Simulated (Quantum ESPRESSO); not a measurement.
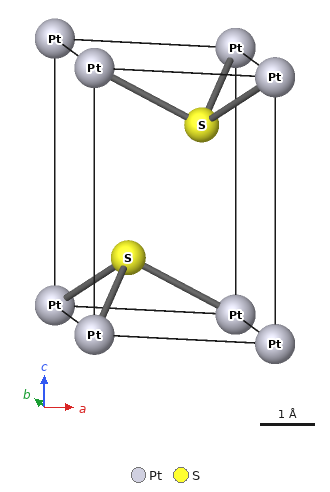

Figure 1. The input geometry (ball-and-stick view of the cell of the calculation, seen slightly off an axis). Near neighbours in the crystal (not all of them lie inside the picture): Pt has 6 S at 2.36 Å; S has 3 Pt at 2.36 Å.

## Single-point calculation, with input and output: PtS2 (part 1 of 2)

The run: single-point calculation of PtS2 (P-3m1, 3 atoms in the cell). Method and program: Kohn-Sham DFT of a periodic cell, PBE, SSSP 1.3 efficiency PBE, no spin polarisation (Quantum ESPRESSO 7.5).

The structure derives from an entry of the Crystallography Open Database. The volume is scaled by 1.02.

## The program's output
```
This program is part of the open-source Quantum ESPRESSO suite
     for quantum simulation of materials; please cite
         "P. Giannozzi et al., J. Phys.:Condens. Matter 21 395502 (2009);
         "P. Giannozzi et al., J. Phys.:Condens. Matter 29 465901 (2017);
         "P. Giannozzi et al., J. Chem. Phys. 152 154105 (2020);
          URL
     in publications or presentations arising from this work. More details at

     Message from routine setup:
     using ibrav=0 with symmetry is DISCOURAGED, use correct ibrav instead

     G-vector sticks info
     --------------------
     sticks:   dense  smooth     PW     G-vecs:    dense   smooth      PW
     Sum        1381     685    199                58791    20757    3367

     Using Slab Decomposition

     bravais-lattice index     =            0
     lattice parameter (alat)  =       6.7400  a.u.
     unit-cell volume          =     377.0907 (a.u.)^3
     number of atoms/cell      =            3
     number of atomic types    =            2
     number of electrons       =        28.00
     number of Kohn-Sham states=           21
     kinetic-energy cutoff     =      55.0000  Ry
     charge density cutoff     =     440.0000  Ry
     scf convergence threshold =      6.0E-10
     mixing beta               =       0.5000
     number of iterations used =            8  plain     mixing
     Exchange-correlation=  SLA  PW   PBX  PBC
                           (   1   4   3   4   0   0   0)

     celldm(1)=   6.740021  celldm(2)=   0.000000  celldm(3)=   0.000000
     celldm(4)=   0.000000  celldm(5)=   0.000000  celldm(6)=   0.000000

     crystal axes: (cart. coord. in units of alat)
               a(1) = (   1.000000   0.000000   0.000000 )
               a(2) = (  -0.500000   0.866025   0.000000 )
               a(3) = (   0.000000   0.000000   1.422104 )

     reciprocal axes: (cart. coord. in units 2 pi/alat)
               b(1) = (  1.000000  0.577350 -0.000000 )
               b(2) = (  0.000000  1.154701  0.000000 )
               b(3) = (  0.000000 -0.000000  0.703183 )

     PseudoPot. # 1 for Pt read from file:
     pt_pbe_v1.4.uspp.F.UPF
     Pseudo is Ultrasoft + core correction, Zval = 16.0
     Generated by new atomic code, or converted to UPF format
     Using radial grid of  985 points,  6 beta functions with:
                l(1) =   0
                l(2) =   0
                l(3) =   1
                l(4) =   1
                l(5) =   2
                l(6) =   2
     Q(r) pseudized with  8 coefficients,  rinner =    1.300   1.300   1.300
                                                       1.300   1.300

     PseudoPot. # 2 for S  read from file:
     s_pbe_v1.4.uspp.F.UPF
     Pseudo is Ultrasoft + core correction, Zval =  6.0
     Generated by new atomic code, or converted to UPF format
     Using radial grid of  907 points,  6 beta functions with:
                l(1) =   0
                l(2) =   0
                l(3) =   1
                l(4) =   1
                l(5) =   2
                l(6) =   2
     Q(r) pseudized with  8 coefficients,  rinner =    1.300   1.300   1.300
                                                       1.300   1.300

     atomic species   valence    mass     pseudopotential
     Pt               16.00   195.08400     Pt( 1.00)
     S                 6.00    32.06000     S ( 1.00)

     12 Sym. Ops., with inversion, found

   Cartesian axes

     site n.     atom                  positions (alat units)
         1        Pt     tau(   1) = (   0.0000000   0.0000000   0.0000000  )
         2        S      tau(   2) = (   0.5000000   0.2886751   1.0992866  )
         3        S      tau(   3) = (  -0.0000000   0.5773503   0.3228177  )

     number of k points=    50  Fermi-Dirac smearing, width (Ry)=  0.0037
                       cart. coord. in units 2pi/alat
        k(    1) = (   0.0000000   0.0000000   0.0000000), wk =   0.0049383
        k(    2) = (   0.0000000   0.0000000   0.1406367), wk =   0.0098765
        k(    3) = (   0.0000000   0.0000000   0.2812733), wk =   0.0098765
        k(    4) = (   0.0000000   0.1283001   0.0000000), wk =   0.0296296
        k(    5) = (   0.0000000   0.1283001   0.1406367), wk =   0.0296296
        k(    6) = (   0.0000000   0.1283001   0.2812733), wk =   0.0296296
        k(    7) = (   0.0000000   0.2566001   0.0000000), wk =   0.0296296
        k(    8) = (   0.0000000   0.2566001   0.1406367), wk =   0.0296296
        k(    9) = (   0.0000000   0.2566001   0.2812733), wk =   0.0296296
        k(   10) = (   0.0000000   0.3849002   0.0000000), wk =   0.0296296
        k(   11) = (   0.0000000   0.3849002   0.1406367), wk =   0.0296296
        k(   12) = (   0.0000000   0.3849002   0.2812733), wk =   0.0296296
        k(   13) = (   0.0000000   0.5132002   0.0000000), wk =   0.0296296
        k(   14) = (   0.0000000   0.5132002   0.1406367), wk =   0.0296296
        k(   15) = (   0.0000000   0.5132002   0.2812733), wk =   0.0296296
        k(   16) = (   0.1111111   0.1924501   0.0000000), wk =   0.0296296
        k(   17) = (   0.1111111   0.1924501   0.1406367), wk =   0.0592593
        k(   18) = (   0.1111111   0.1924501   0.2812733), wk =   0.0592593
        k(   19) = (   0.1111111   0.3207501   0.0000000), wk =   0.0592593
        k(   20) = (   0.1111111   0.3207501   0.1406367), wk =   0.0592593
        k(   21) = (   0.1111111   0.3207501   0.2812733), wk =   0.0592593
        k(   22) = (   0.1111111   0.4490502   0.0000000), wk =   0.0592593
        k(   23) = (   0.1111111   0.4490502   0.1406367), wk =   0.0592593
        k(   24) = (   0.1111111   0.4490502   0.2812733), wk =   0.0592593
        k(   25) = (   0.1111111   0.5773503   0.0000000), wk =   0.0296296
        k(   26) = (   0.1111111   0.5773503   0.1406367), wk =   0.0592593
        k(   27) = (   0.1111111   0.5773503   0.2812733), wk =   0.0592593
        k(   28) = (   0.2222222   0.3849002   0.0000000), wk =   0.0296296
        k(   29) = (   0.2222222   0.3849002   0.1406367), wk =   0.0592593
        k(   30) = (   0.2222222   0.3849002   0.2812733), wk =   0.0592593
        k(   31) = (   0.2222222   0.5132002   0.0000000), wk =   0.0592593
        k(   32) = (   0.2222222   0.5132002   0.1406367), wk =   0.0592593
        k(   33) = (   0.2222222   0.5132002   0.2812733), wk =   0.0592593
        k(   34) = (   0.3333333   0.5773503   0.0000000), wk =   0.0098765
        k(   35) = (   0.3333333   0.5773503   0.1406367), wk =   0.0197531
        k(   36) = (   0.3333333   0.5773503   0.2812733), wk =   0.0197531
        k(   37) = (   0.0000000   0.1283001  -0.1406367), wk =   0.0296296
        k(   38) = (   0.0000000   0.1283001  -0.2812733), wk =   0.0296296
        k(   39) = (   0.0000000   0.2566001  -0.1406367), wk =   0.0296296
        k(   40) = (   0.0000000   0.2566001  -0.2812733), wk =   0.0296296
        k(   41) = (   0.0000000   0.3849002  -0.1406367), wk =   0.0296296
        k(   42) = (   0.0000000   0.3849002  -0.2812733), wk =   0.0296296
        k(   43) = (   0.0000000   0.5132002  -0.1406367), wk =   0.0296296
        k(   44) = (   0.0000000   0.5132002  -0.2812733), wk =   0.0296296
        k(   45) = (  -0.1111111   0.3207501  -0.1406367), wk =   0.0592593
        k(   46) = (  -0.1111111   0.3207501  -0.2812733), wk =   0.0592593
        k(   47) = (  -0.1111111   0.4490502  -0.1406367), wk =   0.0592593
        k(   48) = (  -0.1111111   0.4490502  -0.2812733), wk =   0.0592593
        k(   49) = (  -0.2222222   0.5132002  -0.1406367), wk =   0.0592593
        k(   50) = (  -0.2222222   0.5132002  -0.2812733), wk =   0.0592593

     Dense  grid:    58791 G-vectors     FFT dimensions: (  45,  45,  64)

     Smooth grid:    20757 G-vectors     FFT dimensions: (  32,  32,  45)

     Initial potential from superposition of free atoms

     starting charge      27.4999, renormalised to      28.0000

     negative rho (up, down):  1.835E-01 0.000E+00
     Starting wfcs are   20 randomized atomic wfcs +    1 random wfcs

     Self-consistent Calculation

     iteration #  1     ecut=    55.00 Ry     beta= 0.50
     Davidson diagonalization with overlap
     ethr =  1.00E-02,  avg # of iterations =  5.5

     negative rho (up, down):  1.700E-01 0.000E+00

     total energy              =    -257.88853032 Ry
     estimated scf accuracy    <       2.29632233 Ry

     iteration #  2     ecut=    55.00 Ry     beta= 0.50
     Davidson diagonalization with overlap
     ethr =  8.20E-03,  avg # of iterations =  2.0

     negative rho (up, down):  1.745E-01 0.000E+00

     total energy              =    -258.58017843 Ry
     estimated scf accuracy    <       2.66090913 Ry

     iteration #  3     ecut=    55.00 Ry     beta= 0.50
     Davidson diagonalization with overlap
     ethr =  8.20E-03,  avg # of iterations =  1.3

     negative rho (up, down):  1.733E-01 0.000E+00

     total energy              =    -258.95374335 Ry
     estimated scf accuracy    <       0.02182116 Ry

     iteration #  4     ecut=    55.00 Ry     beta= 0.50
     Davidson diagonalization with overlap
     ethr =  7.79E-05,  avg # of iterations =  5.6

     negative rho (up, down):  1.725E-01 0.000E+00

     total energy              =    -258.96376491 Ry
     estimated scf accuracy    <       0.00422302 Ry

     iteration #  5     ecut=    55.00 Ry     beta= 0.50
     Davidson diagonalization with overlap
     ethr =  1.51E-05,  avg # of iterations =  3.8

     negative rho (up, down):  1.727E-01 0.000E+00

     total energy              =    -258.96437077 Ry
     estimated scf accuracy    <       0.00020593 Ry

     iteration #  6     ecut=    55.00 Ry     beta= 0.50
     Davidson diagonalization with overlap
     ethr =  7.35E-07,  avg # of iterations =  4.5

     negative rho (up, down):  1.727E-01 0.000E+00

     total energy              =    -258.96443718 Ry
     estimated scf accuracy    <       0.00000704 Ry

     iteration #  7     ecut=    55.00 Ry     beta= 0.50
     Davidson diagonalization with overlap
     ethr =  2.51E-08,  avg # of iterations =  3.9

     negative rho (up, down):  1.727E-01 0.000E+00

     total energy              =    -258.96444149 Ry
     estimated scf accuracy    <       0.00000021 Ry

     iteration #  8     ecut=    55.00 Ry     beta= 0.50
     Davidson diagonalization with overlap
     ethr =  7.37E-10,  avg # of iterations =  3.8

     negative rho (up, down):  1.727E-01 0.000E+00

     total energy              =    -258.96444160 Ry
     estimated scf accuracy    <       0.00000003 Ry

     iteration #  9     ecut=    55.00 Ry     beta= 0.50
     Davidson diagonalization with overlap
     ethr =  9.85E-11,  avg # of iterations =  2.3

     negative rho (up, down):  1.727E-01 0.000E+00

     total energy              =    -258.96444160 Ry
     estimated scf accuracy    <          5.7E-09 Ry

     iteration # 10     ecut=    55.00 Ry     beta= 0.50
     Davidson diagonalization with overlap
     ethr =  2.05E-11,  avg # of iterations =  2.2

     negative rho (up, down):  1.727E-01 0.000E+00

     End of self-consistent calculation

          k = 0.0000 0.0000 0.0000 (  2561 PWs)   bands (ev):

   -43.3951 -43.3951 -43.2218  -4.9982  -1.8642   3.5223   3.5223   3.6473
     6.5237   6.5237   8.6409   9.2690   9.2690  10.2869  12.7939  12.7939
    15.1904  15.9958  18.2520  18.2520  22.2176

          k = 0.0000 0.0000 0.1406 (  2561 PWs)   bands (ev):

   -43.3951 -43.3951 -43.2218  -4.9147  -2.0921   3.5291   3.5291   4.0289
     6.5161   6.5161   8.5121   9.2044   9.2044   9.9306  12.9441  12.9441
    15.3195  16.5948  18.1593  18.1593  21.3880

          k = 0.0000 0.0000 0.2813 (  2590 PWs)   bands (ev):

   -43.3951 -43.3951 -43.2219  -4.7564  -2.4583   3.5403   3.5403   4.7328
     6.5042   6.5042   8.0917   9.1047   9.1047   9.5129  13.1987  13.1987
    15.7612  17.4410  17.9723  17.9723  20.1181

          k = 0.0000 0.1283 0.0000 (  2568 PWs)   bands (ev):

   -43.3976 -43.3957 -43.2215  -4.8363  -1.9640   3.6315   3.6520   3.8111
     6.2847   6.4007   8.1596   9.2634   9.2766  10.3564  12.1996  12.6764
    15.9320  16.5804  17.9542  18.7518  21.2564

          k = 0.0000 0.1283 0.1406 (  2577 PWs)   bands (ev):

   -43.3976 -43.3957 -43.2215  -4.7545  -2.1608   3.5349   3.6271   4.2579
     6.2496   6.4024   8.1270   8.9966   9.3286  10.2936  12.4183  12.5420
    15.9350  16.7344  18.1640  18.9442  20.4733

          k = 0.0000 0.1283 0.2813 (  2581 PWs)   bands (ev):

   -43.3976 -43.3957 -43.2215  -4.5965  -2.4935   3.5193   3.6399   4.8556
     6.2368   6.3790   8.1499   8.5016   9.2430  10.1058  12.5214  12.7588
    16.2685  17.0100  18.4997  18.7271  19.5107

          k = 0.0000 0.2566 0.0000 (  2582 PWs)   bands (ev):

   -43.4039 -43.3973 -43.2207  -4.3831  -2.2049   3.9116   3.9227   4.3117
     5.5306   6.2034   7.5204   9.0406   9.0457   9.9477  11.8662  12.6387
    16.0496  17.6689  18.6819  19.6121  19.7632

          k = 0.0000 0.2566 0.1406 (  2594 PWs)   bands (ev):

   -43.4039 -43.3973 -43.2207  -4.3128  -2.3203   3.6143   3.8900   4.7613
     5.4412   6.2257   7.5128   9.1207   9.1818  10.3878  11.4323  12.3128
    15.7340  17.3881  19.0806  19.7413  20.1841

          k = 0.0000 0.2566 0.2813 (  2589 PWs)   bands (ev):

   -43.4039 -43.3973 -43.2207  -4.1585  -2.5751   3.5296   3.8972   4.9522
     5.6387   6.1953   7.5650   9.1653   9.2117   9.9995  11.4624  12.3018
    15.8273  17.5001  18.6323  20.0550  20.1209

          k = 0.0000 0.3849 0.0000 (  2610 PWs)   bands (ev):

   -43.4111 -43.3992 -43.2198  -3.7514  -2.4760   3.7735   4.2049   4.9653
     5.1083   6.2486   7.2512   8.3922   8.4122   9.0609  12.0175  12.8791
    15.7011  17.8227  19.0327  19.1513  19.7628

          k = 0.0000 0.3849 0.1406 (  2601 PWs)   bands (ev):

   -43.4111 -43.3991 -43.2198  -3.7210  -2.4855   3.5114   4.1628   4.6169
     5.5626   6.3051   7.2838   8.4994   8.5355   9.7507  11.3846  12.5248
    15.5189  17.0510  19.6404  19.6820  20.5290

          k = 0.0000 0.3849 0.2813 (  2582 PWs)   bands (ev):

   -43.4111 -43.3991 -43.2198  -3.5923  -2.6382   3.4059   4.1473   4.4577
     5.8786   6.2973   7.3828   8.4650   8.6133   9.7997  11.4763  12.2919
    15.5241  16.8105  19.0406  20.5035  21.0642

          k = 0.0000 0.5132 0.0000 (  2610 PWs)   bands (ev):

   -43.4158 -43.4003 -43.2192  -3.1724  -2.7200   3.1107   4.3431   5.2240
     5.9353   6.7303   7.2017   7.5351   7.6703   8.2345  12.1130  13.1192
    15.8007  17.0354  18.6618  18.8590  21.0416

          k = 0.0000 0.5132 0.1406 (  2602 PWs)   bands (ev):

   -43.4158 -43.4003 -43.2192  -3.2215  -2.6296   2.9793   4.2997   4.9356
     6.0795   6.8111   7.2875   7.5606   7.5796   8.8040  12.0693  12.8117
    15.5551  16.5169  19.2312  19.7489  20.6017

          k = 0.0000 0.5132 0.2813 (  2584 PWs)   bands (ev):
```

Time and hardware: the PBE single point behind this (3 atoms in its input) needed 40 s of wall time on one thread of Arm Neoverse V2. Launch command: `OMP_NUM_THREADS=1 pw.x -in pw.in > pw.out`. The host was shared with other jobs.
